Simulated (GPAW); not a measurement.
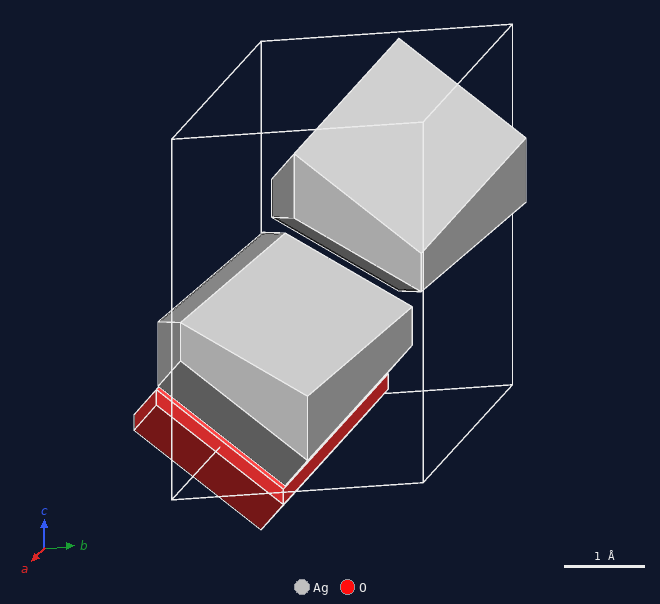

Computed Voronoi cells of the atoms in the unit cell of Ag2O (space group P-3m1 (No. 164), a = 3.215 Å, b = 3.215 Å, c = 4.989 Å, α = 90.00°, β = 90.00°, γ = 120.00°), coloured by the element inside, shrunk a little to part them. Source: a cell listed in the Materials Project, as set up for an electronic-structure calculation.

```json
{"site": "Ag", "Wyckoff": "2d", "x": "0.3333", "y": "0.6667", "z": "0.7126"}
{"site": "O", "Wyckoff": "1a", "x": "0.0000", "y": "0.0000", "z": "0.0000"}
```

Question: What share of the volume falls to each element, and how large are the cells?

Answer: Ag: 15.9 Å³ per atom, 71 % of the volume; O: 12.8 Å³ per atom, 29 % of the volume. The partition uses no radii, so it reflects positions alone and not ionic sizes.

Question: What shape is the cell of Ag?

Answer: A twelve-faced cell of four-edged faces, as in close packing; index ⟨0,12,0,0⟩, 12 faces.

Timing: a run of the PBE single point behind this (3 atoms in its input) took 92 s of wall time on one thread of Arm Neoverse V2. The host was shared with other jobs, which can slow a run.
